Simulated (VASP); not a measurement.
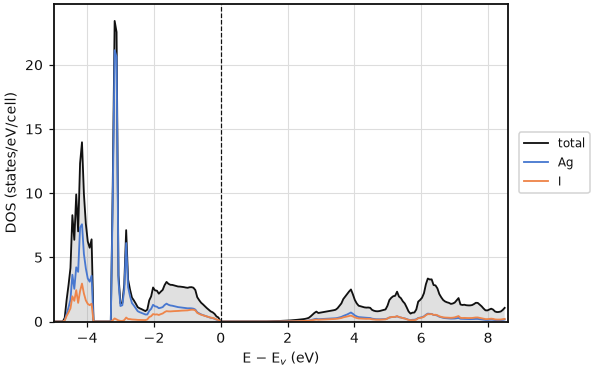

Density of states. Energies are counted from the top of the valence band. The partial curves are projected inside the PAW spheres; the rest of the total lies in parts that aren't drawn and between the spheres.

System: zincblende AgI, space group F-43m (No. 216), 2 atoms in the primitive cell.

```cif
data_structure
_symmetry_space_group_name_H-M 'F-43m'
_symmetry_Int_Tables_number 216
_cell_length_a 6.4498
_cell_length_b 6.4498
_cell_length_c 6.4498
_cell_angle_alpha 90.000
_cell_angle_beta 90.000
_cell_angle_gamma 90.000
_cell_volume 268.31
loop_
_atom_site_label
_atom_site_type_symbol
_atom_site_symmetry_multiplicity
_atom_site_Wyckoff_symbol
_atom_site_fract_x
_atom_site_fract_y
_atom_site_fract_z
_atom_site_occupancy
Ag1 Ag 4 a 0.00000 0.00000 0.00000 1
I1 I 4 c 0.25000 0.25000 0.25000 1
```

Level of theory: PBEsol, VASP PAW PBE potentials, release 64 (Ag, I), no spin polarisation, no spin-orbit coupling, 8×8×8 k mesh in the self-consistent step, 520 eV cutoff; code VASP 6.6.1.

**Metal or insulator, going by the density of states?**

There is a gap; over the k points computed it is 1.20 eV.

**Which states form the top of the valence band?**

By projected weight, the top eV of the valence band is Ag (52 %) and I (48 %).

The density of states was taken on a 12×12×12 mesh with the tetrahedron method. The PAW data sets were made with another functional. Spin-orbit coupling is left out, which matters for I. LDA, GGA and most meta-GGA functionals understate gaps. The cell was derived from a database entry in an earlier step, so it needn't be the measured one.

Run time: the VASP run behind this (2 atoms in its input) needed 37 s of wall time on one MPI rank of AMD EPYC 9R45 (Zen 5). Launch command: `mpirun -np 1 vasp_std > vasp.out`. The host was shared with other jobs, which can slow a run.
